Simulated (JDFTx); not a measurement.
## A series of single points on HfC

System: HfC (2 atoms in the cell).
Method: Kohn-Sham DFT of a periodic cell, r2SCAN, SG15-PBE-1.2, no spin polarisation (JDFTx 1.7.0 (patched build)).

The 7 runs differ only in the geometry, by an even scaling of the cell at fixed fractional positions. The structure derives from an entry of the Crystallography Open Database.

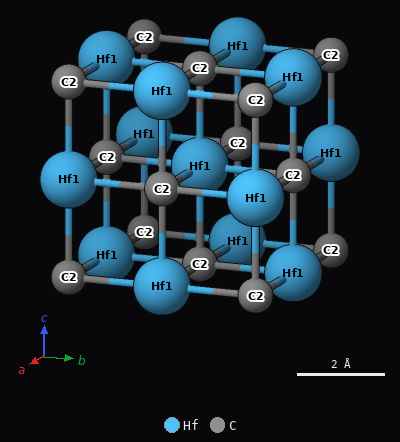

Figure 1. The structure of run 4 (ball-and-stick view of the cell 4 times as large as that of the calculation, set on its symmetry axes, seen slightly off an axis; atoms are numbered from 1 in the order of the input).

## Input of run 4
```
lattice Face-Centered Cubic 8.7872264795
coords-type Lattice
ion Hf     0.5000000000     0.5000000000     0.5000000000 1
ion C      0.0000000000     0.0000000000     0.0000000000 1

ion-species pseudo/Hf.upf
ion-species pseudo/C.upf
elec-cutoff 40 320
elec-ex-corr mgga-x-r2scan mgga-c-r2scan
kpoint-folding 6 6 6
elec-smearing Fermi 0.0018374661
elec-n-bands 22
electronic-SCF nIterations 100 energyDiffThreshold 1e-09
electronic-minimize nIterations 30 energyDiffThreshold 1e-7
forces-output-coords Cartesian

dump-name run.$VAR
dump End Ecomponents EigStats BandEigs Kpoints Forces Stress ElecDensity KEdensity
```

Command:
```bash
jdftx -c 1 -i HfC.in -o HfC.out
```

Lattice vectors (Å) and fractional positions of run 4:
```
   0.000000    2.325000    2.325000
   2.325000    0.000000    2.325000
   2.325000    2.325000    0.000000
Hf  0.500000  0.500000  0.500000
C   0.000000  0.000000  0.000000
```

Run 5 has the same physical settings and fractional positions; its lattice vectors (Å) are:
```
   0.000000    2.340398    2.340398
   2.340398    0.000000    2.340398
   2.340398    2.340398    0.000000
```

## Results, with one run withheld

| run | volume per atom (Å³) | free energy per atom, from the lowest run given (meV) | pressure (GPa) |
| --- | --- | --- | --- |
| 1 | 11.814 | 3.39 | 4.91 |
| 2 | 12.065 | 0.00 | −0.64 |
| 3 | 12.317 | 4.87 | −5.64 |
| 4 | 12.568 | 17.20 | −10.14 |
| 5 | 12.819 | ? | ? |
| 6 | 13.071 | 61.33 | −17.88 |
| 7 | 13.322 | 91.93 | −21.20 |

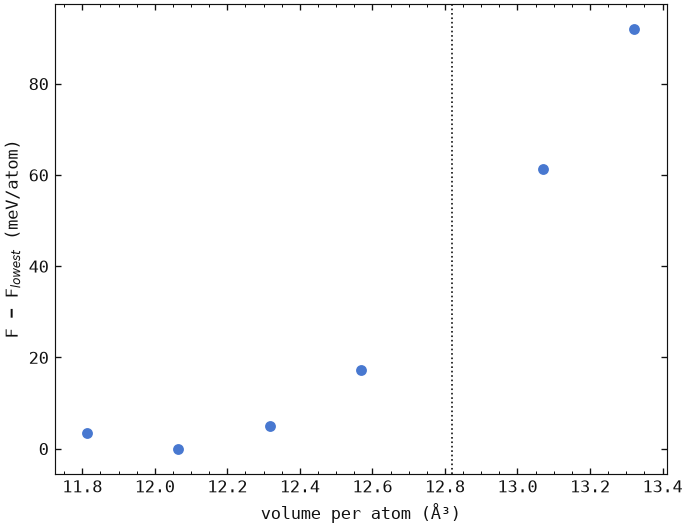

Figure 2. Free energy per atom of the runs given; the dotted line marks run 5.

What should run 5 give?

A cubic polynomial in V^(−2/3) (the Birch–Murnaghan form), fitted to the 6 runs given, misses them by at most 0.03 meV per atom. With x = V^(−2/3) − 0.18559 Å⁻², it reads F = 13.568 − 5687.4 x + 5.953e+05 x² − 1.9577e+05 x³ (meV per atom). At run 5 it gives 36.17 meV per atom, and the run itself gives 36.22. The slope of the fit gives a pressure −dF/dV of −14.13 GPa there, and the run prints −14.21 GPa. The two needn't agree exactly: the fit is approximate, and the printed stress is taken on a finite basis. The fit has its minimum at 12.039 Å³ per atom, where V d²F/dV² gives 254 GPa: the bulk modulus at this level, since symmetry fixes the shape and the positions.

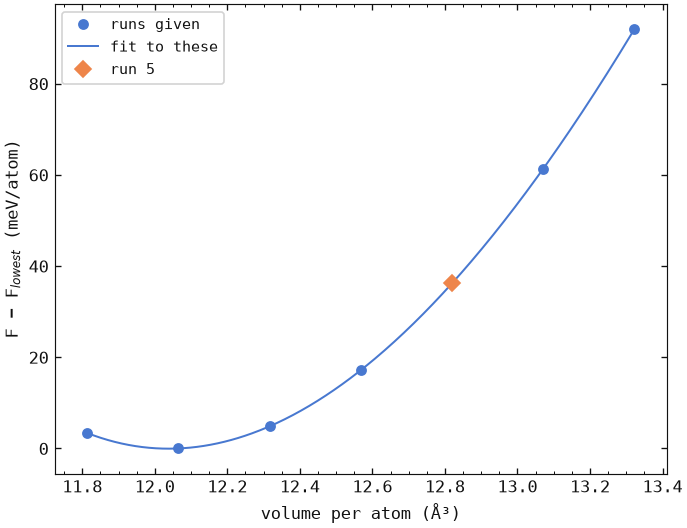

Figure 3. The fit and the withheld run.

## Some lines of the output (run 5)
```
[...]
unit cell volume = 173.02
     Etot =     -228.8669209837600533
        F =     -228.8670918538877288
	HOMO-LUMO gap: +0.003951
	Optical gap  : +0.021359 at state 4 ( [ +0.000000 +0.166667 +0.166667 ] spin 0 )
```

Notes: Points of doubt noted for this run: coarse mesh; metagga forces on grid. Spin–orbit coupling is left out, which matters for Hf.

Timing: 7 timed runs behind this (r2SCAN equation of state; inputs of 2 atoms) took 2.6 to 3.8 min of wall time each (median 2.8 min), on one thread of Arm Neoverse V2. The hosts were shared with other jobs, which can slow a run.
